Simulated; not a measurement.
# HgSe: what the fields show

```
CELL_PARAMETERS angstrom
5.87421 0.00000 0.00000
0.00000 0.00000 -5.87421
0.00000 5.87421 0.00000
ATOMIC_POSITIONS crystal
Hg 0.50000 0.50000 0.00000
Hg 0.00000 0.50000 0.50000
Hg 0.00000 0.00000 0.00000
Hg 0.50000 0.00000 0.50000
Se 0.75000 0.75000 0.25000
Se 0.25000 0.75000 0.75000
Se 0.25000 0.25000 0.25000
Se 0.75000 0.25000 0.75000
```

Space group F-43m; computed pressure about 7 GPa in this cell.

The calculation used DFT, LDA, PAW with the program's default frozen-core files, scalar-relativistic; relaxation of cell and atoms.

In a PAW calculation such maps are meaningful between the atoms, not at the nuclei.

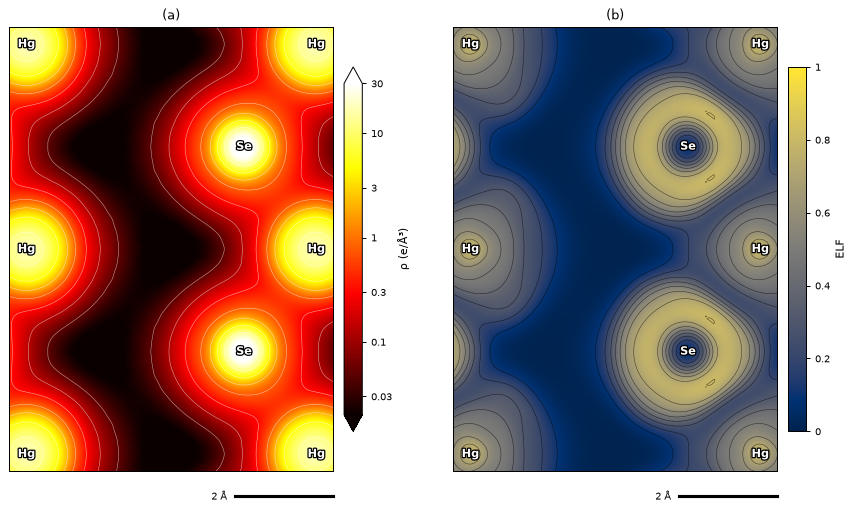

Figure 1. (a) valence charge density (pseudo); (b) electron localisation function on the (101) plane of the conventional cell.

Q: Read the bonding off the picture.

A:
- Atoms in the plane: Hg and Se.
- Hg–Se (2.54 Å): the density is about 0.5 e/Å³ at the midpoint; the ELF is about 0.35 at the midpoint and 0.25 at its lowest between the atoms.
- Between the atoms the lowest density in this plane is 0.01 e/Å³.
- The features right at Hg lie inside the PAW spheres, where the map follows smoothed inner orbitals and isn't to be read closely.

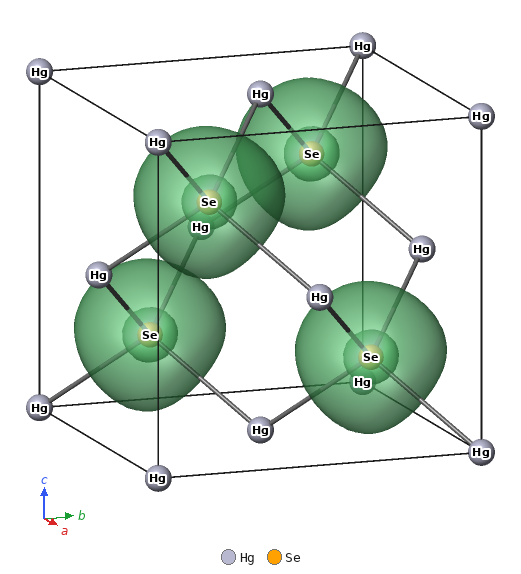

Figure 2. Isosurface of the ELF at 0.55 (green), seen slightly off an axis. Core shells and regions of very low density are left out. Sticks mark near contacts.

Q: What do the ELF domains correspond to?

A: The ELF exceeds this value in four regions wrapped around Se (the valence shell of each), counted in one cell of 8 atoms. Regions shared between cells count once.

Q: Does the calculation give a band gap?

A: It has no gap at the Fermi level at this level of theory.

Time and hardware: the LDA relaxation behind this (2 atoms in its input) needed 53 s on one thread of Intel Xeon 6975P-C (Granite Rapids), with a peak memory of 0.46 GiB. The command was `dft run input.yaml --threads 1 --pin off --max-ram 3072MiB --backend cpu --events-out ev --progress --plain --runs-dir out`. The host was shared, so the time is rough. The program was a development build.
